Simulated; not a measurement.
# Single-point calculation, with input and output: Ge₂Pt

Ge₂Pt (6 atoms in the cell), computed with DFT PBE, scalar-relativistic, plane waves, PAW, no spin polarisation.

The structure derives from an entry of the Crystallography Open Database. It belongs to a series of runs on one base structure; here: extra bands: 3 bands. Figures and captions count atoms from 1; the log counts them from 0 in places.

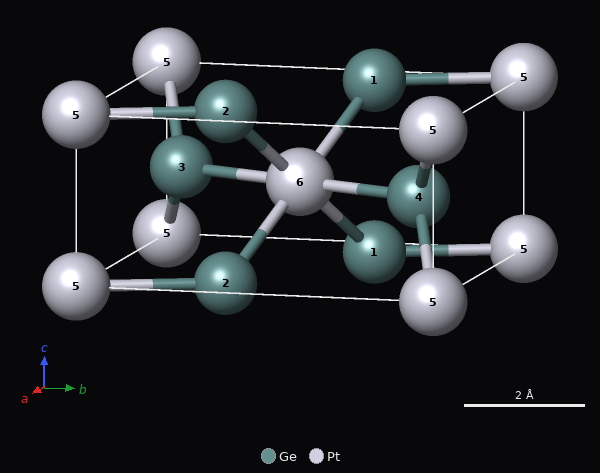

*The structure (ball-and-stick view of the cell of the calculation, seen slightly off an axis; atoms are numbered from 1 in the order of the input).*

Near neighbours in the crystal (not all of them lie inside the picture): Ge has 1 Ge at 2.50 Å and 3 Pt at 2.52 Å; Pt has 6 Ge at 2.52 Å.

### Input file
```yaml
crystal:
  lattice:
    - [5.779, 0.0, 0.0]
    - [0.0, 6.197, 0.0]
    - [0.0, 0.0, 2.914]
  atoms:
    - { symbol: Ge, position: [0.17, 0.625, 0.0] }
    - { symbol: Ge, position: [0.83, 0.375, 0.0] }
    - { symbol: Ge, position: [0.33, 0.125, 0.5] }
    - { symbol: Ge, position: [0.67, 0.875, 0.5] }
    - { symbol: Pt, position: [0.0, 0.0, 0.0] }
    - { symbol: Pt, position: [0.5, 0.5, 0.5] }
basis:
  ecutwfc: 420
kpoints:
  mp_grid: { grid: [6, 6, 12] }
hamiltonian:
  xc: pbe
scf:
  occupations: { method: fermi_dirac, width: 0.2 }
  n_extra_bands: 3
output:
  forces: true
  stress: true
  eigenvalues: true
```

Machine: 1 thread of Arm Neoverse V2, 24 GiB of memory available, shared host.

Command:
```bash
dft run input.yaml --threads 1 --pin off --max-ram 2560MiB --backend cpu --events-out ev --progress --plain --runs-dir out
```

### Log
```
scf.n_extra_bands = 3 over 46 filled bands (N_el = 92.0): the run solves 49 bands
Engine: dft, aarch64-unknown-linux-gnu
Pseudopotentials: kind: paw
Pseudopotential: Ge, paw, valence charge 14, recommended cutoff 420 eV (normal), Ge.paw
Pseudopotential: Pt, paw, valence charge 18, recommended cutoff 420 eV (normal), Pt.paw
Functional definition: PBE
  parameter kappa = 0.804
  parameter beta = 0.06672455060314922
  exchange = pbe_x(kappa = kappa, mu = beta*pi^2/3)
  correlation = pbe_c(beta = beta)
Crystal: 6 atoms, lattice volume = 104.358 Å³
Basis set: ecut = 420 eV, 2031 PW (Γ), exchange–correlation on 80×90×40 points (8 copies of the dense FFT grid, shifted against one another)
Bands: 49, of which v1, the nominal top of the filled ones, is band 46 counted from 1 (45 counted from 0)
Symmetry: 8 space group operations
Space group: Pnnm (ITA 58), of the structure as read, at distance tolerance 4.7e-5 Å
k-points: 112 of 432
Non-local potential: Ge, projectors of the file, l = 0: 2, l = 1: 2, l = 2: 3, l = 3: 1
Non-local potential: Pt, projectors of the file, l = 0: 3, l = 1: 2, l = 2: 2, l = 3: 1
PAW form: soft (Blöchl's): semilocal exchange-correlation on the pseudo side does not see the compensation charge
PAW one-centre angular grid: Ge, 590 points (default); XC on 64 Gauss nodes
PAW one-centre angular grid: Pt, 590 points (default); XC on 64 Gauss nodes
Initial density: superposition of atomic densities (neutral atoms: chi_scale 0, normalization atom), corrected by the library's trained network
Initial wavefunctions: pseudopotential atomic-orbital guess
Functional: x = pbe(κ = 0.804, μ = 0.2195149727645171), c = pbe(β = 0.06672455060314922)
SCF iter   1: F=—  HF=-42228.031521 eV  |F-HF|=—  |Δ(HF+E_count)|=         —  Δρ=2.82e-3  dr2=3.59e-3  ethr=1.77e-3  ⟨swp⟩=5.0  Hψ=18498  notcnv=0
preconditioner: auto → Kerker (q_TF=auto, 2.672 Å⁻¹)  [metal: Δε(μ)=0.013 eV  Ē_g=17.099 eV  σ=0.200 eV  W_gap=0.02  n_scr=38 (ndim 8)  ℏωp=31.7 eV  f_vac=0.000  D(μ)=2.09/eV (n_scr^D=8)]
SCF iter   2: F=—  HF=-42228.033465 eV  |F-HF|=—  |Δ(HF+E_count)|=   1.94e-3  Δρ=1.61e-3  dr2=1.13e-3  ethr=3.91e-6  ⟨swp⟩=2.6  Hψ=11355  notcnv=0
SCF iter   3: F=—  HF=-42228.033740 eV  |F-HF|=—  |Δ(HF+E_count)|=   2.75e-4  Δρ=4.69e-4  dr2=2.19e-4  ethr=1.23e-6  ⟨swp⟩=2.0  Hψ=7545  notcnv=0
SCF iter   4: F=—  HF=-42228.033762 eV  |F-HF|=—  |Δ(HF+E_count)|=   2.21e-5  Δρ=1.42e-4  dr2=2.08e-5  ethr=2.38e-7  ⟨swp⟩=2.0  Hψ=7355  notcnv=0
SCF iter   5: F=—  HF=-42228.033817 eV  |F-HF|=—  |Δ(HF+E_count)|=   5.49e-5  Δρ=6.15e-5  dr2=3.69e-6  ethr=2.26e-8  ⟨swp⟩=2.0  Hψ=9756  notcnv=0
SCF iter   6: F=—  HF=-42228.033814 eV  |F-HF|=—  |Δ(HF+E_count)|=   3.26e-6  Δρ=2.39e-5  dr2=5.52e-7  ethr=4.01e-9  ⟨swp⟩=2.0  Hψ=9779  notcnv=0
SCF iter   7: F=-42228.033814 eV  HF=-42228.033814 eV  |F-HF|=1.94e-8  |Δ(HF+E_count)|=   8.55e-8  Δρ=5.98e-6  dr2=3.79e-8  ethr=1.09e-10  ⟨swp⟩=4.0  Hψ=18513  notcnv=0
SCF 1 converged in 7 iterations: F = -42228.033814 eV  dr2 = 3.79e-8
  greatest PAW one-centre occupation: 1.000 electrons in one spin orbital (limit 2), on the Pt atom at site 5 (counted from 0), in its partial waves of l = 0
```

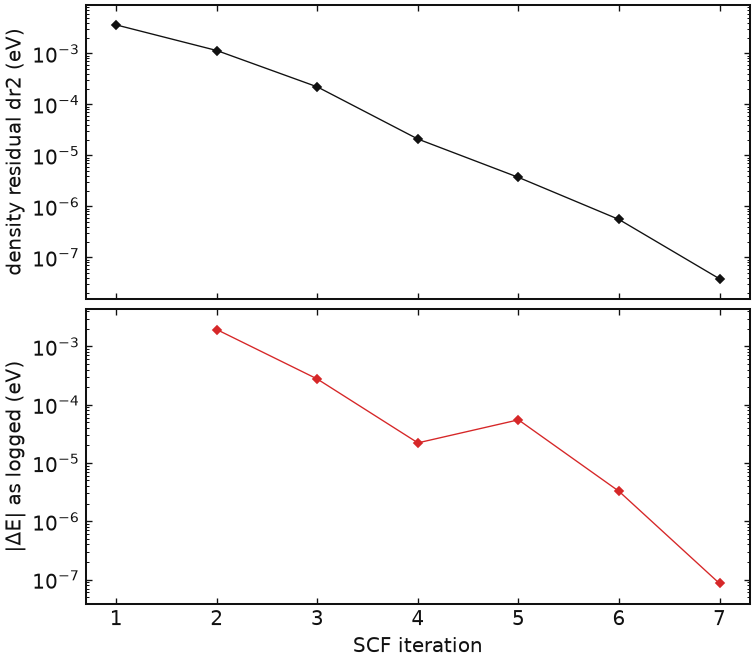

*Convergence of the self-consistent field: density residual dr2 and size of the energy change against the SCF iteration.*

The residual falls at every step.

```
SCF converged after 7 iterations
Free energy (F): -42228.033814 eV
Harris-Foulkes:  -42228.033814 eV  (|F-HF|=1.94e-8)
Internal energy: -42227.754767 eV  (E = F + TS)
E sigma→0 (E₀):  -42227.894291 eV
Entropy (-TS):   -0.279047 eV (-46.508 meV/atom)
Fermi energy:    14.648087 eV
--- Per-component energies (eV) ---
  E_band       = -842.178207
  E_kinetic    = 1725.439083
  E_local      = -12353.378909  (includes V_loc(G=0)·N_el)
  E_nonlocal   = 2068.305167
  E_hartree    = 5204.956057
  E_xc         = -829.687109
  E_vxc        = -869.322053  (∫ρ·V_xc dr)
  E_paw        = -26984.436051  (= ΣΔE_a)
  E_vpaw       = -1823.123599  (= ΣTr[D̂ρ^β])
  E_aug_tail   = 0.001698  (compensation charges beyond the density's cutoff)
  E_ewald      = -11058.954703
  E_smearing   = -0.279047  (= −TS)
  E_closure    = 0.000000  (closes the sum)
  Σ components = -42228.033814   (vs F -42228.033814, Δ=0.00e0)
--- Forces (eV/Å), atoms counted from 1 ---
  atom   1  Ge    -0.31930593     0.16806000     0.00000000
  atom   2  Ge     0.31930593    -0.16806000     0.00000000
  atom   3  Ge     0.31930593     0.16806000     0.00000000
  atom   4  Ge    -0.31930593    -0.16806000    -0.00000000
  atom   5  Pt     0.00000000    -0.00000000    -0.00000000
  atom   6  Pt     0.00000000     0.00000000     0.00000000
  max |Σ_I F_I| component: 5.55e-17 eV/Å
--- Stress (GPa, compression-positive) ---
        7.257080       0.000000      -0.000000
        0.000000       5.048529       0.000000
       -0.000000       0.000000       7.649085
  P = ⅓ Tr σ = 6.6516 GPa (66.516 kbar)
--- Band table (eV; the first three rows and the last of 112) ---
  k-point 0: bands = ["-84.3599", "-84.3599", "-38.6959", "-38.6953", "-38.5311", "-38.5306", "-38.5060", "-38.5059", "-10.0176", "-10.0126", "-9.9421", "-9.9406", "-9.9089", "-9.9052", "-9.9017", "-9.8972", "-9.8778", "-9.8722", "-9.8688", "-9.8681", "-9.8586", "-9.8514", "-9.8337", "-9.8332", "-9.8115", "-9.8013", "-9.7728", "-9.7639", "1.9540", "4.1648", "6.0466", "6.1408", "7.5621", "8.5612", "8.7458", "9.9434", "10.1612", "11.0099", "11.1516", "11.3760", "11.4334", "12.0937", "12.1349", "12.2022", "12.2384", "12.4624", "16.1216", "18.9794", "19.8368"]
  k-point 1: bands = ["-84.3596", "-84.3596", "-38.6949", "-38.6944", "-38.5302", "-38.5297", "-38.5158", "-38.5158", "-10.0118", "-10.0069", "-9.9349", "-9.9333", "-9.9094", "-9.9067", "-9.9004", "-9.8987", "-9.8783", "-9.8736", "-9.8715", "-9.8675", "-9.8617", "-9.8550", "-9.8356", "-9.8355", "-9.8106", "-9.8007", "-9.7721", "-9.7635", "2.0814", "4.2781", "6.0989", "6.2079", "7.7519", "8.6461", "8.9082", "9.9938", "10.1955", "10.6014", "11.0341", "11.1818", "11.8328", "11.9671", "12.0981", "12.2517", "12.2837", "12.8216", "16.1143", "17.9465", "19.7953"]
  k-point 2: bands = ["-84.3586", "-84.3586", "-38.6922", "-38.6918", "-38.5425", "-38.5425", "-38.5279", "-38.5275", "-9.9969", "-9.9922", "-9.9183", "-9.9161", "-9.9137", "-9.9110", "-9.8980", "-9.8918", "-9.8825", "-9.8778", "-9.8742", "-9.8701", "-9.8672", "-9.8647", "-9.8416", "-9.8408", "-9.8083", "-9.7992", "-9.7699", "-9.7625", "2.4592", "4.6108", "6.2433", "6.3941", "8.3032", "8.8945", "9.3375", "10.0149", "10.1606", "10.2537", "10.7543", "11.0946", "11.6880", "11.7999", "12.0964", "12.4041", "12.8058", "13.4066", "15.8509", "16.4336", "18.0025"]
  k-point 111: bands = ["-84.3546", "-84.3546", "-38.6812", "-38.6812", "-38.6512", "-38.6512", "-38.5182", "-38.5182", "-9.9541", "-9.9541", "-9.9470", "-9.9470", "-9.9153", "-9.9153", "-9.8942", "-9.8942", "-9.8829", "-9.8829", "-9.8640", "-9.8640", "-9.8414", "-9.8414", "-9.8329", "-9.8329", "-9.7988", "-9.7988", "-9.7539", "-9.7539", "5.7831", "5.7831", "7.7362", "7.7362", "8.9199", "8.9199", "9.0282", "9.0282", "10.3728", "10.3728", "10.6050", "10.6050", "11.3849", "11.3849", "11.7676", "11.7676", "14.4230", "14.4230", "15.6413", "15.6413", "17.5873"]
```

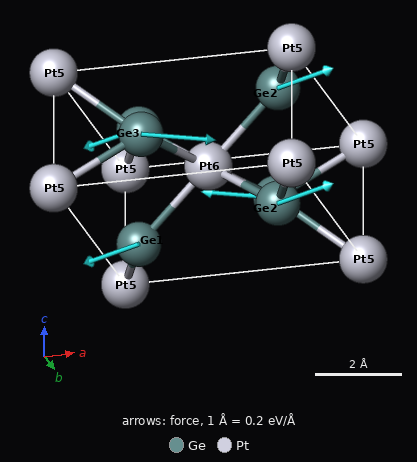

*Forces on the atoms as teal arrows (ball-and-stick view of the cell of the calculation, seen at an oblique angle; atoms are numbered from 1 in the order of the input).*

The largest act on all 4 Ge atoms (0.36 eV/Å). The geometry is not a stationary point of this energy.

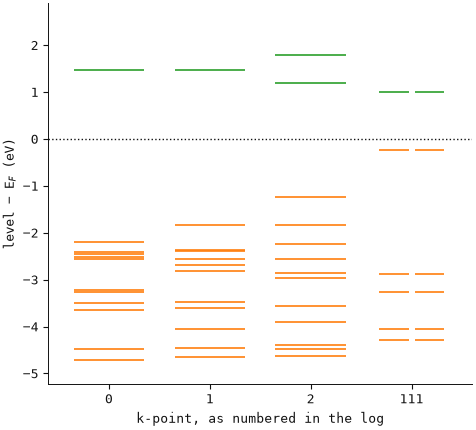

*Kohn–Sham levels near the Fermi level (dotted) at the few k-points that the log prints; levels within 0.02 eV of each other stand side by side.*

The system is metallic on the full mesh.

### Results in brief

| quantity | value |
| --- | --- |
| outcome | converged |
| space group (tolerance 0.01 Å) | Pnnm (58) |
| electrons treated | 92 |
| free energy | −42228.0338 eV |
| Fermi energy | 14.648 eV |
| gap on the k-point mesh | none (metallic) |
| pressure | 6.65 GPa |
| largest force (length of the vector) | 0.361 eV/Å |
| wall time | 33 s |
| peak memory | 0.64 GiB |

Spin–orbit coupling is left out, which matters for Pt. The cell is under a pressure of 6.7 GPa at this level, so it is not at its equilibrium volume.
